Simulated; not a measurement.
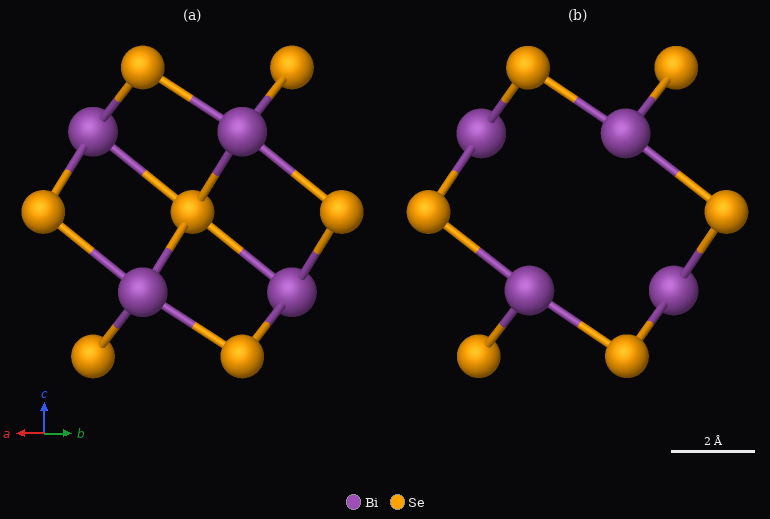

Left: perfect Bi$_{2}$Se$_{3}$. Right: the same region with one point defect, after relaxing the atoms in a supercell of 45 sites. Style: ball-and-stick. Shown: the atoms within 4.6 Å of one point, in a slice 5.0 Å thick across the line of sight, along [110].

The calculation used an electronic-structure code, DFT PBE, scalar-relativistic, plane waves, PAW. (plane-wave cutoff 420 eV; k-point mesh 2 × 2 × 2; occupations gaussian; smearing width 0.01 eV; mesh shifted by (0.5, 0.5, 0.5); no spin polarisation) The cell is small and the k-mesh coarse, so the numbers are rough. The axes drawn are those of the host's conventional cell.

> What kind of defect was made?

A selenium atom is taken out (a vacancy).

The charge state of the cell is 0.

> What does the relaxation do around it?

Around the empty Se site the host had 6 Bi at 3.11 Å; after relaxation the nearest atoms are 6 Bi at 3.02 Å. Of the host's atoms, a selenium atom moves furthest from its site, by 0.10 Å. Relaxing the atoms from the host's sites lowers the energy by 0.11 eV. At a tolerance of 0.02 Å the relaxed supercell has space group C2/m.

Limits of the set-up: without a dispersion correction the spacing of layers or molecules that only dispersion holds together is unreliable.

Wall time of the runs, where recorded: PBE single point (45 atoms), 25 s on 4 threads of AMD EPYC 9R45 (Zen 5); PBE relaxation (44 atoms), 4.4 min on 4 threads of virtual AMD Turin (Zen 5). The times give a sense of scale, and aren't a controlled comparison. The machines were shared with other jobs. The program was a development build.
